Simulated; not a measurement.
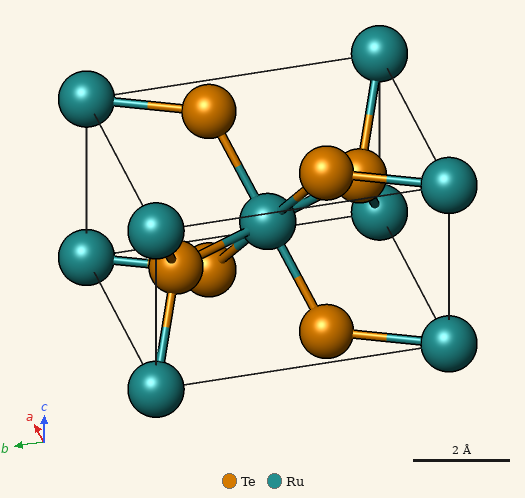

The figure gives a ball-and-stick picture of the atoms, viewed from a general direction. The conventional unit cell is drawn as a box.

- The compound is Te2Ru.
- Space group Pnnm (No. 58), lattice primitive orthorhombic.
- With Z = 2, the cell contains 4 Te, 2 Ru.
- Te is coordinated by three Ru and one Te in a distorted tetrahedral arrangement (about 2.6 Å to Ru, 2.9 Å to Te). The coordination shell of Ru holds six Te in a distorted octahedral arrangement at about 2.6 Å.
- The bonds build a three-dimensional framework.

Its origin is a structure based on an entry of the Crystallography Open Database. It was relaxed with DFT LDA, scalar-relativistic, plane waves, PAW under a constraint or pressure on the cell, so some stress remains.

The LDA cell relaxation behind this (6 atoms in its input) took 7.2 min of wall time on one thread of Arm Neoverse V1, with a peak memory of 0.83 GiB. The host was shared with other jobs. The program was a development build.
